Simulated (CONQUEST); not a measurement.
# HgSe (P1) in CONQUEST: convergence with scf tolerance

Aim: find how far scf tolerance must go before the results for HgSe settle, at PBEsol. This setting moves, with any that are tied to it; all else stays.

All numbers are computed with CONQUEST 1.3; they aren't measurements. Logs are shortened: lines on timing, memory, paths and dates and some standing lists are left out, and cuts for length are marked.

## 1. The cell of the first run

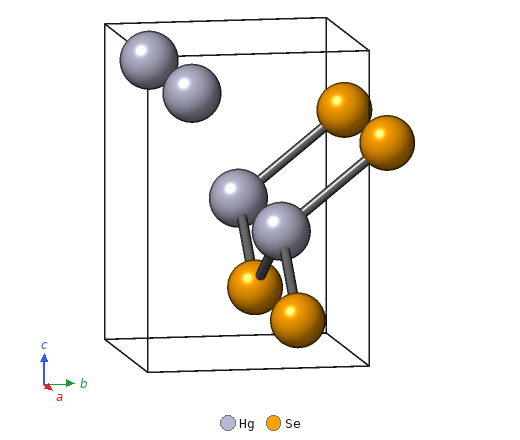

The structure, seen slightly off an axis (mercury light grey, selenium orange).

The cell isn't the ideal one: atoms moved at random.

## 2. With scf tolerance 0.01

Conquest_input reads:

```
IO.Title HgSe
IO.Coordinates coords.dat
IO.FractionalAtomicCoords T
IO.Iprint 2
IO.Iprint_init 1
General.NumberOfSpecies 2
General.PseudopotentialType hamann
AtomMove.TypeOfRun static
AtomMove.FullStress T
Grid.GridCutoff 120
DM.SolutionMethod diagon
Diag.MPMesh T
Diag.GammaCentred T
Diag.MPMeshX 5
Diag.MPMeshY 5
Diag.MPMeshZ 3
Diag.kT 0.00183747
minE.SCTolerance 0.01
SC.MaxIters 100
IO.AtomChargeOutput T
%block ChemicalSpeciesLabel
1 200.590 Hg
2 78.960 Se
%endblock
```

coords.dat reads:

```
    8.1216555200     0.0000000000     0.0000000000
    0.0000000000     8.1216555200     0.0000000000
    0.0000000000     0.0000000000    11.4857553855
4
  0.4800510000   0.5103990000   0.4875980000 1 T T T
  0.9800510000   0.0103990000   0.9875980000 1 T T T
  0.4889075000   0.9872255000   0.7588265000 2 T T T
  0.9889075000   0.4872255000   0.2588265000 2 T T T
```

Potentials or basis: PseudoDojo NC PBEsol, DZP, grid cutoff 120 Ha.

On the command line:

```console
$ OMP_NUM_THREADS=1 Conquest
```

What it wrote:

```text
Simulation cell dimensions:     8.1217 a0 x     8.1217 a0 x    11.4858 a0

      Atomic coordinates (a0)
         Atom         X         Y         Z  Species
            1    3.8988    4.1453    5.6004        1
            2    7.9596    0.0845   11.3433        1
            3    3.9707    8.0179    8.7157        2
            4    8.0316    3.9571    2.9728        2

         Monkhorst-Pack mesh:   5 x   5 x   3 gamma-centred
        This calculation includes non-local pseudopotentials,
         with a maximum core radius of      6.54087044

    Job title: HgSe
    Job to be run: static calculation

[... 5 lines left out ...]
      Using Fermi-Dirac smearing

    Integration grid size:     48 x   48 x   60

    Integration grid spacing:  0.169 a0 x 0.169 a0 x 0.191 a0

    Number of species:  2
    --------------------------------------------------------
    |   #  mass (au)  Charge (e)  SF Rad (a0)  NSF  Label  |
    --------------------------------------------------------
    |   1    200.590      20.000        6.891   19  Hg     |
    |   2     78.960      16.000        6.700   18  Se     |
    --------------------------------------------------------
          SCF tolerance:                 0.01000000
          SCF iterations:               100

    LibXC version:  6. 2. 2
    Using the GGA functional Perdew, Burke & Ernzerhof SOL
    Using the GGA functional Perdew, Burke & Ernzerhof SOL

           radial cut-off to be used is taken to be max PAO cut-off radius for this species:    6.540870

           greatest ang. mom. for making density from PAOs:  2

           radial cut-off to be used is taken to be max PAO cut-off radius for this species:    6.366323

           greatest ang. mom. for making density from PAOs:  2
    Minimum blocs/proc is     2160. Maximum blocs/proc is     2160
    set_atom_dens: In set_atomic_density, electrons :      72.000000000000
 matrix_size & matrix_size_padH =           74          74

    Screened ion int: energy:    -448.913452389533 Ha

    new_SC_potl: Starting.  Tolerance:  0.10000E-01

    PulayMixSC: Starting Pulay mixing, A_up =  0.500 A_dn =  0.500
    PulayMixSC: Spin non-polarised calculation.
          Harris-Foulkes Energy            :      -575.317544899079621 Ha
          GroundState Energy (E-(1/2)TS)   :      -575.317586857064612 Ha
          Free Energy (E-TS)               :      -575.317628815049488 Ha
          DFT Total Energy                 :      -575.257977906959013 Ha
          Total number of electrons        :        72.000000000001862
    PulayMixSC: Pulay iteration     1 residual:              0.12363E-02
    PulayMixSC: reached SCF residual of  0.12363E-02 after      1 iterations
      | Number of electrons      =        72.000000
      |* band energy as 2Tr[K.H] =       -97.962443068299862 Ha
      |  screened ion-ion energy =      -448.913452389533177 Ha
      |  Ha correction           =        -0.070484627556180 Ha
      |  XC correction           =       -28.441649441246572 Ha
      | GS Energy as E-(1/2)TS   =      -575.317586857064612 Ha
      | Free Energy as E-TS      =      -575.317628815049488 Ha
      |* Harris-Foulkes energy   =      -575.317544899079621 Ha
      |* DFT total energy        =      -575.257977906959013 Ha
      |  estimated accuracy      =        -0.059566992120608 Ha

    force: Forces on atoms (Ha/a0)
    force:  Atom   X              Y              Z
    force:     1   0.0124124909  -0.0154655912   0.0282790339
    force:     2   0.0124124909  -0.0154655912   0.0282790339
    force:     3   0.0094163127  -0.0208555183   0.0304238822
    force:     4   0.0094163127  -0.0208555183   0.0304238822

    force: Maximum force :        0.03042388(Ha/a0) on atom         4 in z direction
    force: Force Residual:        0.03634687 Ha/a0
    force: Total stress:         41.23212681     0.02709310     1.06972019 GPa
                             0.02709310    34.01077996     3.19437918
                             1.06972019     3.19437918    37.90121994
    force: Average pressure:    -37.71470890 GPa

    force: Finished force
    get_E_and_F: Change in energy during last step of electronic optimisation: -0.57532E+03

    BIBLIOGRAPHY: Please consider citing the following references in the conquest.bib file

    CONQUEST:         Bowler2002pt, Miyazaki2004, Nakata2020
    Basis:            Bowler2019
    DM:               Bowler:2006xr
    Pseudopotentials: Hamann2013, Bowler2019
    XC references from LibXC:
```

Wall time 19 s (1 thread of Intel Xeon Platinum 8488C (Sapphire Rapids), shared host); peak memory 0.71 GiB.

What came out:

- Free energy: -15655.1902 eV
- Band gap on the k mesh: none (metal or under the smearing width)
- Mulliken charges: Hg +0.73; Se -0.73 e

## 3. With scf tolerance 0.001

Changes to Conquest_input since step 2:

```diff
@@ -17,3 +17,3 @@
 Diag.kT 0.00183747
-minE.SCTolerance 0.01
+minE.SCTolerance 0.001
 SC.MaxIters 100
```

coords.dat is that of step 2.

Potentials or basis: PseudoDojo NC PBEsol, DZP, grid cutoff 120 Ha.

On the command line:

```console
$ OMP_NUM_THREADS=1 Conquest
```

Wall time 21 s (1 thread of Intel Xeon Platinum 8488C (Sapphire Rapids), shared host); peak memory 0.71 GiB.

Results:

- Free energy: -15654.5423 eV
- Pressure: 8.3 GPa
- Band gap on the k mesh: none (metal or under the smearing width)
- Mulliken charges: Hg +0.44; Se -0.44 e

## 4. With scf tolerance 0.0001

Changes to Conquest_input since step 3:

```diff
@@ -17,3 +17,3 @@
 Diag.kT 0.00183747
-minE.SCTolerance 0.001
+minE.SCTolerance 0.0001
 SC.MaxIters 100
```

coords.dat is that of step 3.

On the command line:

```console
$ OMP_NUM_THREADS=1 Conquest
```

Run time: 24 s. Hardware: 1 thread of Intel Xeon Platinum 8488C (Sapphire Rapids), shared host; peak memory 0.71 GiB.

The run converged. Its results:

| Item | Value |
| --- | --- |
| Free energy | -15654.4860 eV |
| Pressure | 3.5 GPa |
| Band gap on the k mesh | none (metal or under the smearing width) |
| Mulliken charges | Hg +0.49; Se -0.49 e |

## 5. With scf tolerance 1e-05

Changes to Conquest_input since step 4:

```diff
@@ -17,3 +17,3 @@
 Diag.kT 0.00183747
-minE.SCTolerance 0.0001
+minE.SCTolerance 1e-05
 SC.MaxIters 100
```

coords.dat is that of step 4.

On the command line:

```console
$ OMP_NUM_THREADS=1 Conquest
```

Wall time 26 s (1 thread of Intel Xeon Platinum 8488C (Sapphire Rapids), shared host); peak memory 0.71 GiB.

It converged, with:

```
Free energy            : -15654.4859 eV
Pressure               : 3.3 GPa
Largest force          : 0.702 eV/Å
Band gap on the k mesh : none (metal or under the smearing width)
Mulliken charges       : Hg +0.49; Se -0.49 e
```

## 6. With scf tolerance 1e-06

Changes to Conquest_input since step 5:

```diff
@@ -17,3 +17,3 @@
 Diag.kT 0.00183747
-minE.SCTolerance 1e-05
+minE.SCTolerance 1e-06
 SC.MaxIters 100
```

coords.dat is that of step 5.

Potentials or basis: PseudoDojo NC PBEsol, DZP, grid cutoff 120 Ha.

On the command line:

```console
$ OMP_NUM_THREADS=1 Conquest
```

Run time: 27 s. Hardware: 1 thread of Intel Xeon Platinum 8488C (Sapphire Rapids), shared host; peak memory 0.71 GiB.

Results (log left out):

```
Free energy            : -15654.4859 eV
Pressure               : 3.2 GPa
Largest force          : 0.694 eV/Å
Band gap on the k mesh : none (metal or under the smearing width)
Mulliken charges       : Hg +0.49; Se -0.49 e
```

## 7. With scf tolerance 1e-07

Changes to Conquest_input since step 6:

```diff
@@ -17,3 +17,3 @@
 Diag.kT 0.00183747
-minE.SCTolerance 1e-06
+minE.SCTolerance 1e-07
 SC.MaxIters 100
```

coords.dat is that of step 6.

On the command line:

```console
$ OMP_NUM_THREADS=1 Conquest
```

It took 29 s on 1 thread of Intel Xeon Platinum 8488C (Sapphire Rapids), shared host; peak memory 0.71 GiB.

The run converged. Its results:

* Free energy: -15654.4859 eV
* Pressure: 3.2 GPa
* Largest force: 0.695 eV/Å
* Band gap on the k mesh: none (metal or under the smearing width)
* Mulliken charges: Hg +0.49; Se -0.49 e

## 8. With scf tolerance 1e-08

Changes to Conquest_input since step 7:

```diff
@@ -17,3 +17,3 @@
 Diag.kT 0.00183747
-minE.SCTolerance 1e-07
+minE.SCTolerance 1e-08
 SC.MaxIters 100
```

coords.dat is that of step 7.

On the command line:

```console
$ OMP_NUM_THREADS=1 Conquest
```

Run time: 33 s. Hardware: 1 thread of Intel Xeon Platinum 8488C (Sapphire Rapids), shared host; peak memory 0.71 GiB.

The run converged. Its results:

- Free energy: -15654.4859 eV
- Pressure: 3.2 GPa
- Largest force: 0.695 eV/Å
- Band gap on the k mesh: none (metal or under the smearing width)
- Mulliken charges: Hg +0.49; Se -0.49 e

## 9. With scf tolerance 1e-09

Changes to Conquest_input since step 8:

```diff
@@ -17,3 +17,3 @@
 Diag.kT 0.00183747
-minE.SCTolerance 1e-08
+minE.SCTolerance 1e-09
 SC.MaxIters 100
```

coords.dat is that of step 8.

Potentials or basis: PseudoDojo NC PBEsol, DZP, grid cutoff 120 Ha.

On the command line:

```console
$ OMP_NUM_THREADS=1 Conquest
```

Wall time 37 s (1 thread of Intel Xeon Platinum 8488C (Sapphire Rapids), shared host); peak memory 0.71 GiB.

The run converged. Its results:

| Property | Result |
| --- | --- |
| Free energy | -15654.4859 eV |
| Pressure | 3.2 GPa |
| Largest force | 0.695 eV/Å |
| Band gap on the k mesh | none (metal or under the smearing width) |
| Mulliken charges | Hg +0.49; Se -0.49 e |

## 10. Summary

```
scf tolerance  energy less the tightest run, at zero smearing (meV/atom)  pressure (GPa)  SCF cycles  CPU time (s)  peak memory (GiB)
         0.01                                                    -176.13               -           1            19               0.71
        0.001                                                     -14.10            8.27           2            21               0.71
       0.0001                                                      -0.01            3.52           4            24               0.71
        1e-05                                                       0.00            3.28           5            26               0.71
        1e-06                                                       0.00            3.23           6            27               0.71
        1e-07                                                       0.00            3.24           7            29               0.71
        1e-08                                                       0.00            3.24           9            33               0.71
        1e-09                                                       0.00            3.24          11            37               0.71
```

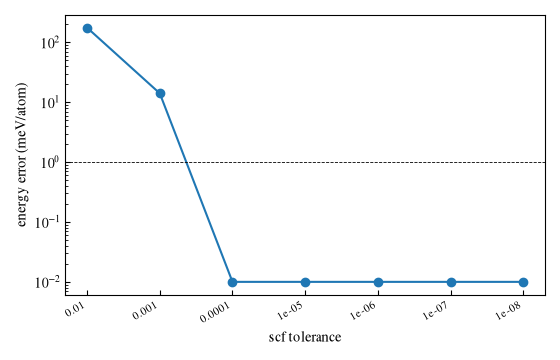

Size of the energy error against the tightest run, which is left out; errors under 0.01 meV/atom are drawn at 0.01, and the dashed line marks 1 meV/atom.

Against the tightest run, the energy stays within 1 meV/atom from 0.0001 on; the pressure stays within 0.1 GPa from 1e-05 on. The tightest run that finished is the yardstick and may itself not be fully converged.

Caveats: the basis of atomic orbitals isn't converged, which shifts pressures, moduli and gaps.
